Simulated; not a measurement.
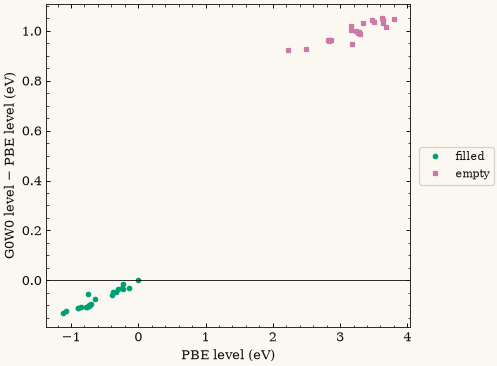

Change of each level from PBE to G0W0 against its PBE energy, both sets counted from their own valence top.

System: CdI2-type PbI2, space group P-3m1, 3 atoms in the cell, relaxed with r2SCAN+rVV10; a = 4.564 Å, c = 7.047 Å (hexagonal axes). Starting point: PBE, built-in PAW set, no spin polarisation, no spin-orbit coupling, 6×6×2 k mesh, 420 eV cutoff, fixed occupations. Many-body step: G0W0 with empty bands 379, screening cutoff 120 eV and frequency treatment contour deformation.

**What does G0W0 do to the gap?**

Over the k points that were corrected, the smallest gap goes from 2.23 eV in PBE (direct at A) to 3.15 eV in G0W0 (direct at A), a change of +0.92 eV (+41 %).

**Is the correction a rigid shift of the empty levels?**

Counted from the valence top, the lowest empty level moves by +0.92 eV at A, +0.96 eV at M and +0.93 eV at Γ; over the 11 points that were corrected the shifts run from +0.92 to +1.00 eV: a spread of 0.08 eV on a mean of 0.97 eV, so one scissor shift describes this level well. The top filled level also moves against the valence top, by −0.09 eV at L.

**What are the quasiparticle weights at the band edges?**

The quasiparticle weight (renormalisation factor) lies between 0.74 and 0.80 for the top filled and first empty levels.

| k point | PBE direct gap (eV) | G0W0 direct gap (eV) |
| --- | --- | --- |
| A | 2.23 | 3.15 |
| M | 3.23 | 4.25 |
| Γ | 3.24 | 4.22 |

The k mesh is coarse (spacing up to 0.45 Å⁻¹), so the values aren't converged. Spin-orbit coupling is left out, which matters for Pb and I. The cell comes from a database of computed structures, and whether it is the stable form of this composition wasn't checked. Bands, cutoffs and mesh are finite, so these values aren't at the basis limit.

Timing: the run behind this (3 atoms in its input) took 50 s of wall time on one NVIDIA H100 GPU, with 2 threads of AMD EPYC 7R13 (Zen 3). The host was shared, and the program was a development build.
